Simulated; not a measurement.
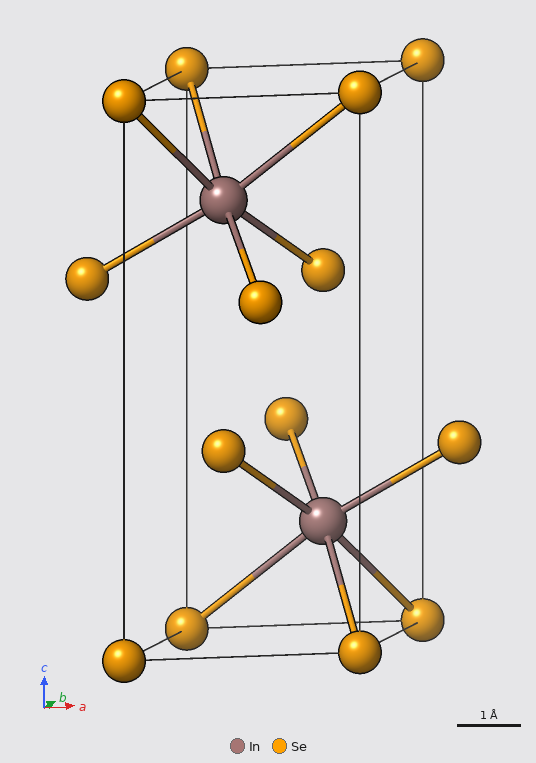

A ball-and-stick rendering, viewed slightly off an axis. The lines enclose the simulation cell; boundary atoms appear with their images. A few atoms beyond the faces are included.

```xyz
5
Lattice="3.9078 0.0009 -0.0033 1.9531 3.3847 -0.0066 0.0079 0.0136 9.0382" Properties=species:S:1:pos:R:3 pbc="T T T"
In    1.9600    1.1395    7.2160
In    3.9088    2.2598    1.8122
Se    0.0000    0.0000    0.0000
Se    1.9563    1.1332    3.1657
Se    3.9125    2.2660    5.8625
```

Computed with DFT PBEsol+D3(BJ), scalar-relativistic, plane waves, PAW. Settings: 420 eV cutoff, a 10×10×4 k-point grid, Gaussian smearing of 0.1 eV, no spin polarisation.

How charged are the atoms, by the Bader scheme?

In +1.03 e; Se -0.82 to -0.62 e.

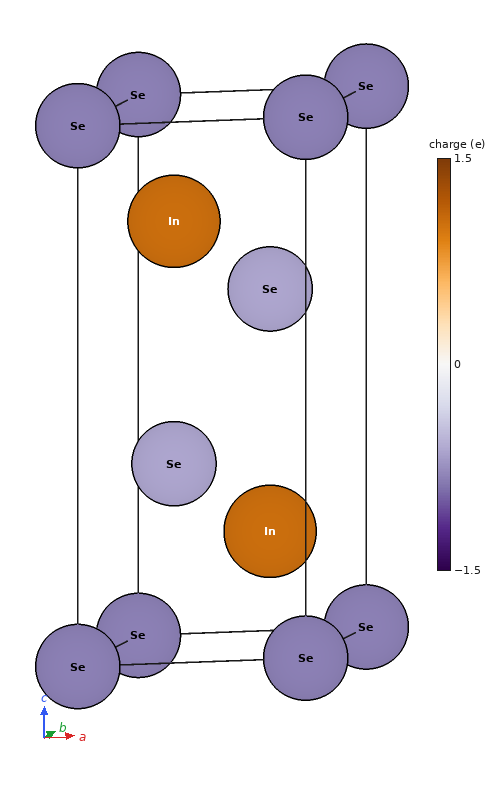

The atoms coloured by those charges.

Provenance: a structure listed in the Materials Project. Earlier steps of the study may have refined or changed the cell and positions. It was the input of a calculation with the program.

Time and hardware: the PBEsol+D3(BJ) single point behind this (5 atoms in its input) needed 4.1 min (wall time) on one thread of Intel Xeon Platinum 8375C (Ice Lake), with a peak memory of 2.1 GiB. The host was shared with other jobs. The program was a development build.
